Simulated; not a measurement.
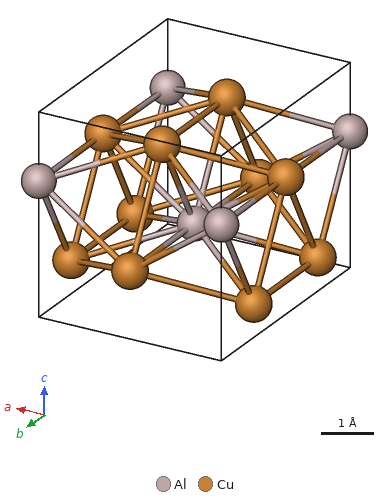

Phonons of crystalline AlCu$_{3}$, space group Pmmn (No. 59), at the zone centre. A ball-and-stick model of the cell of the calculation, seen from a free direction.

Level of theory: DFT LDA, scalar-relativistic, plane waves, PAW. Set-up: plane-wave cutoff 420 eV; k-point mesh 8 × 8 × 8; occupations fermi dirac; smearing width 0.15 eV; no spin polarisation.

The frequencies depend somewhat on the k-mesh and the smearing.

### Which optical modes does it have, at what frequencies, and is it stable there?

The calculation's cell holds 8 atoms, so there are 21 optical modes, in 21 levels. The optical modes span 4B₃g + 4A_g + A_u + 3B₂g + 3B₂u + 3B₁u + 2B₃u + B₁g. No level is unstable.

```tsv
level	symmetry	frequency (cm⁻¹)	activity
1	B₃g	122	Raman-active
2	A_g	132	Raman-active
3	B₃g	140	Raman-active
4	A_u	140	silent
5	B₂g	142	Raman-active
6	B₂u	147	infrared-active
7	B₂g	179	Raman-active
8	B₃g	179	Raman-active
9	A_g	182	Raman-active
10	B₂u	184	infrared-active
11	B₁u	194	infrared-active
12	B₃u	196	infrared-active
13	B₁g	202	Raman-active
14	A_g	211	Raman-active
15	B₁u	225	infrared-active
16	B₁u	296	infrared-active
17	B₃u	299	infrared-active
18	B₂u	302	infrared-active
19	A_g	305	Raman-active
20	B₃g	313	Raman-active
21	B₂g	325	Raman-active
```

In this calculation the crystal has no gap, so free carriers would screen its infrared response.

The displacement patterns, 6 of the levels:

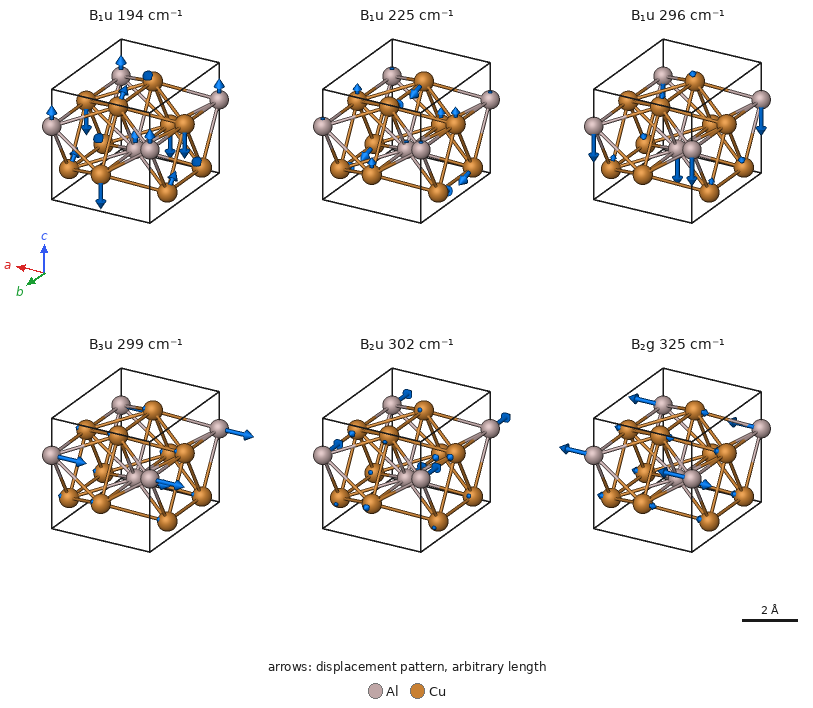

Cost: the LDA phonon run behind this took 8.3 min on 4 threads of Intel Xeon at 2.7 GHz, with a peak memory of 3.5 GiB. Command: `dft run input.yaml --threads 4 --pin off --max-ram 12288MiB --backend cpu --events-out ev --progress --plain --runs-dir out`. The host was shared with other jobs. The program was a development build.
